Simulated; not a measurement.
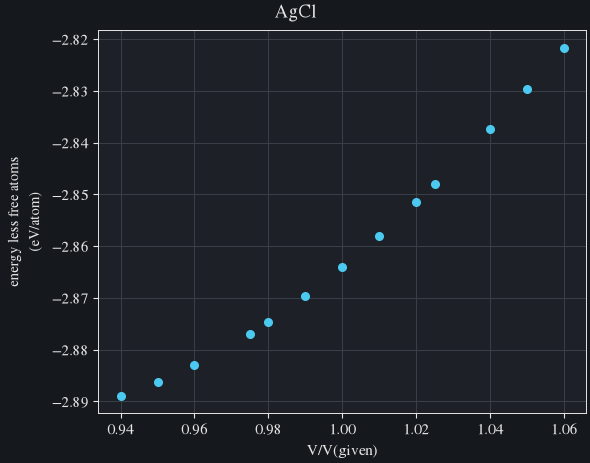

Plotted: energy less free atoms against V/V(given) for AgCl, space group Pm-3m (No. 221).

Structure:
```xyz
2
Lattice="3.4340 0.0000 0.0000 0.0000 3.4340 0.0000 0.0000 0.0000 3.4340" Properties=species:S:1:pos:R:3 pbc="T T T"
Ag    0.0000    0.0000    0.0000
Cl    1.7170    1.7170    1.7170
```

Calculation: periodic Kohn-Sham DFT of a crystal at fixed atoms, scaled to the stated factor times the given cell, energy less spherical unpolarised free atoms. Level: PBEsol.

- method: all-electron LAPW
- relativity: scalar
- k mesh: 9×9×9
- occupations: Fermi–Dirac
- smearing width: 0.01 eV
- basis error target: 1 (meV/atom)
- nucleus: Gaussian

V(given) is 20.25 Å³/atom.

Q: How does the energy less free atoms vary with V/V(given)?

A: It rises from −2.8889 eV/atom at V/V(given) 0.940 to −2.8217 eV/atom at 1.060.

Limits of the calculation: the volumes run don't bracket the minimum of the energy, so any equilibrium value is extrapolated.

Run times: 12 timed runs behind this (inputs of 2 atoms) needed 5.2 to 10 s of wall time each (median 7.1 s), on one thread of Arm Neoverse V2. The hosts were shared, so the times are rough. The program was a development build.
